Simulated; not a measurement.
Here is a crystal structure:

```
CELL_PARAMETERS angstrom
4.68000 0.00000 0.00000
-2.34000 4.05300 0.00000
0.00000 0.00000 7.70248
ATOMIC_POSITIONS crystal
In 0.33333 0.66667 0.49938
In 0.66667 0.33333 0.99938
Sb 0.33333 0.66667 0.12512
Sb 0.66667 0.33333 0.62512
```

Summarise the structure in words.

It has the composition InSb. It belongs to space group P6_3mc (No. 186) and has a primitive hexagonal lattice. Prototype: wurtzite. Cell content 2 In, 2 Sb; Z = 2. Each In atom has four Sb in a tetrahedral arrangement at 2.87 to 2.88 Å around it. Each Sb atom is coordinated by four In in a tetrahedral arrangement at 2.87 to 2.88 Å. The bonds build a three-dimensional framework.

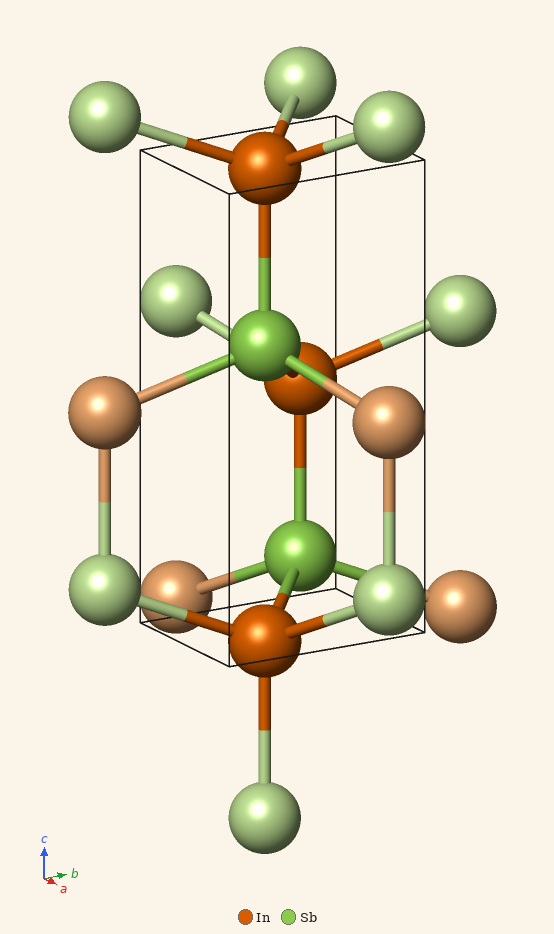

Ball-and-stick drawing of the structure, looking slightly off an axis. One conventional unit cell is framed, with atoms on its boundary repeated. Atoms of adjacent cells appear where they bond to atoms in the box, in fainter colours.

Starting structure: a structure listed in the Materials Project, with elements exchanged, so it need not be a known form of the compound. The final geometry of a relaxation with the program, DFT PBE, scalar-relativistic, plane waves, PAW is shown.

Time and hardware: the PBE cell relaxation behind this (8 atoms in its input) took 5.8 min on one thread of AMD EPYC 7R43 (Zen 3), with a peak memory of 1.3 GiB. The command was `dft run input.yaml --threads 1 --pin off --max-ram 2560MiB --backend cpu --events-out ev --progress --plain --runs-dir out`. The host was shared, and the program was a development build.
